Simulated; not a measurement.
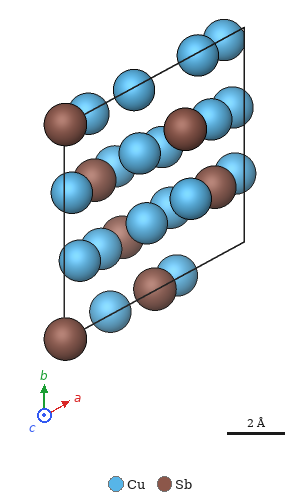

Starting frame of a dynamics run of a 24-atom cell of Cu3Sb. It starts from the last geometry of an earlier run, with fresh velocities. The picture is a spheres-only view of the reduced simulation cell, seen along the c axis. Lengths and directions refer to the drawn axes.

Computed with an electronic-structure code, DFT PBE, scalar-relativistic, plane waves, PAW.

Input
```yaml
crystal:
  lattice:
    - [-3.1249113172, 3.1249113172, -6.2498226344]
    - [3.1249113172, 6.2498226344, -3.1249113172]
    - [3.1249113172, -3.1249113172, -6.2498226344]
  atoms:
    - { symbol: Cu, position: [0.2566703036, 0.0144764823, 0.2448938156] }
    - { symbol: Cu, position: [0.9344178887, 0.6565334257, 0.2561668694] }
    - { symbol: Cu, position: [0.5904782462, 0.3463163142, 0.2419150754] }
    - { symbol: Cu, position: [0.0874269001, 0.3296625046, 0.743903139] }
    - { symbol: Cu, position: [0.7423229185, -0.0128902329, 0.7559262555] }
    - { symbol: Cu, position: [0.4195898072, 0.6778622304, 0.749619129] }
    - { symbol: Cu, position: [0.5436787323, 0.6510209987, 0.3634192513] }
    - { symbol: Cu, position: [0.2054103543, 0.3305602647, 0.3785688745] }
    - { symbol: Cu, position: [0.8873041258, 0.9926274432, 0.3732699197] }
    - { symbol: Cu, position: [0.3879957033, 0.9876771385, 0.8552441202] }
    - { symbol: Cu, position: [0.0428087749, 0.6666453102, 0.8680191639] }
    - { symbol: Cu, position: [0.7029426221, 0.3367213132, 0.8740157344] }
    - { symbol: Cu, position: [0.9492994449, 0.3418483342, 0.127496668] }
    - { symbol: Cu, position: [0.6253839991, 0.0148843428, 0.1154556895] }
    - { symbol: Cu, position: [0.2820698125, 0.6800735274, 0.1268779488] }
    - { symbol: Cu, position: [0.8167845704, 0.6549264194, 0.6191967721] }
    - { symbol: Cu, position: [0.4588065728, 0.334114798, 0.6211877412] }
    - { symbol: Cu, position: [0.1345955527, -0.0069291154, 0.6140889773] }
    - { symbol: Sb, position: [0.32296547, 0.3310144138, 0.007586455] }
    - { symbol: Sb, position: [0.0072010259, 0.0009775614, 0.0044997804] }
    - { symbol: Sb, position: [0.672759926, 0.674538665, -0.0148505376] }
    - { symbol: Sb, position: [0.1698825649, 0.6673424529, 0.4905965842] }
    - { symbol: Sb, position: [0.8360559329, 0.3302257999, 0.5102490709] }
    - { symbol: Sb, position: [0.5041319085, 0.006410821, 0.4876199669] }
basis:
  ecutwfc: 420
kpoints:
  mp_grid: { grid: [4, 4, 2], shift: [0.5, 0.5, 0.5] }
hamiltonian:
  xc: pbe
scf:
  occupations: { method: fermi_dirac, width: 0.05 }
  lower_state_search: "off"
  convergence: { dr2_threshold: 1.0e-07 }
output:
  forces: true
  stress: true
md:
  timestep: 3.0
  n_steps: 31
  ensemble: nvt_langevin
  temperature: 450.0
  initial_velocities: maxwell_boltzmann
  seed: 14760
  friction: 0.02
```

Run as
```bash
dft run input.yaml --threads 4 --pin off --max-ram 9216MiB --backend cpu --events-out ev --progress --plain --runs-dir out
```

Q: Predict how the run goes.

A: The mean temperature in the second half is 348 K (standard deviation 62 K). The potential energy still changes at the end, so equilibrium isn't shown. The potential energy in the second half lies on average 25.1 meV per atom above the first frame. The mean pressure there is 2.7 GPa. Root-mean-square distances from the starting positions over the second half, with the common drift of all atoms taken out: Cu 0.19 Å, Sb 0.17 Å. The run lasts only 93 fs, too short to tell vibration from diffusion.

Along the run (each row but the first and the last is the mean over the interval that it begins):

```tsv
time (fs)	potential energy (meV/atom)	T (K)	p (GPa)
0.0	0.0	431	1.1
9.0	0.7	373	1.1
18.0	1.6	382	1.1
27.0	3.5	469	1.4
36.0	6.8	486	1.6
45.0	12.9	480	2.0
54.0	19.6	385	2.3
63.0	26.5	311	2.7
72.0	29.7	304	2.9
81.0	30.0	302	3.0
90.0	28.8	349	3.0
```

The paths of the atoms, magnified 2 times:

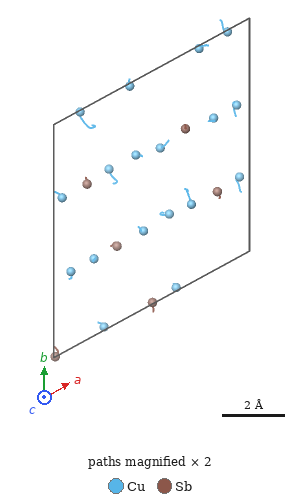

Limits of the set-up: the k-point mesh may be coarse for a cell with partly filled bands.

The run took 9.2 min on 4 threads of AMD EPYC 9R45 96-Core Processor (Zen 5) (shared host), peak memory 3.4 GiB.
